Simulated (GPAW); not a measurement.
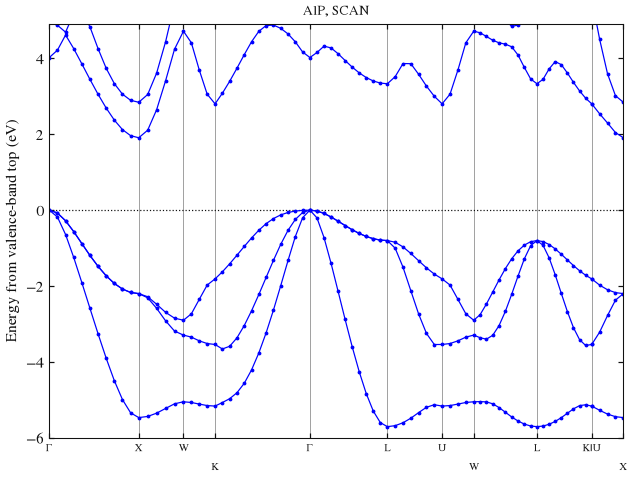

Describe the figure.

Band structure of zincblende AlP, space group F-43m, 2 atoms in the primitive cell (cubic a = 5.451 Å). Computed with GPAW 26.7.0: SCAN, GPAW PAW data sets (gpaw-data 1.2.1), no spin polarisation, no spin-orbit coupling, 8×8×8 k mesh, 600 eV cutoff, Fermi-Dirac smearing of 0.05 eV. Energies are counted from the top of the valence band.

A semiconductor. The gap along this path is 1.91 eV and indirect, from the valence-band top at Γ to the conduction-band bottom at X; the smallest direct gap is 4.02 eV, at Γ. Three bands meet at the valence-band top at Γ: it is triply degenerate (spin aside). The top valence band spans 2.9 eV and the lowest conduction band 3.0 eV. The direct gaps are 4.61 eV at K, 4.11 eV at X and 7.62 eV at W.

The PAW data sets were made with another functional. LDA, GGA and most meta-GGA functionals understate gaps.

Run time: the SCAN band structure behind this (2 atoms in its input) needed 98 s on one thread of Intel Xeon at 2.7 GHz. The host was shared, so the time is rough.
